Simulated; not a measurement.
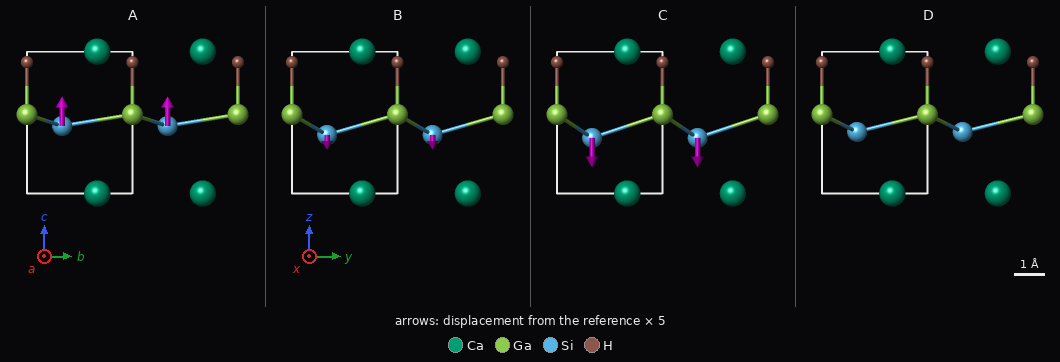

Energy scan for solid CaGaSiH (P3m1), in which the whole Si sublattice is shifted rigidly, along Cartesian [0 0 1], all else fixed. A ball-and-stick model of the cell of the calculation, repeated 2 × 2 × 1 with one cell outlined, seen along the a axis. Purple arrows: displacements from the reference.

Level of theory: DFT PBEsol, scalar-relativistic, plane waves, PAW. Settings: plane-wave cutoff 420 eV; k-point mesh 12 × 12 × 8; occupations gaussian; smearing width 0.03 eV; no spin polarisation. Energies (free energies at the smearing named) are counted from the cell as listed in its source, which wasn't relaxed.

### Order these geometries by energy, lowest first.

Lowest first: D (the displacement 0.00 Å, 0.0 meV/cell), B (the displacement −0.10 Å, 23.1 meV/cell), A (the displacement 0.20 Å, 60.2 meV/cell), C (the displacement −0.20 Å, 90.2 meV/cell). Over the whole scan: the lowest computed point lies at the displacement 0.00 Å (0.0 meV/cell). The end points stand at 90.2 meV/cell (−0.20 Å) and 60.2 meV/cell (0.20 Å). A fit over the points gives a curvature at zero of about 3.8 eV/Å² per cell. The well is lopsided: at ±0.200 Å the energy is 1.5 times higher on the negative side. The distortion keeps the space group P3m1.

Cost: 10 of the runs behind this (PBEsol single point; inputs of 4 atoms) took 15 to 16 s of wall time each (median 16 s), on one thread of Arm Neoverse V1 or Arm Neoverse V2. Launch command: `dft run input.yaml --threads 1 --pin off --max-ram 2560MiB --backend cpu --events-out ev --progress --plain --runs-dir out`. The hosts were shared, so the times are rough. The program was a development build.
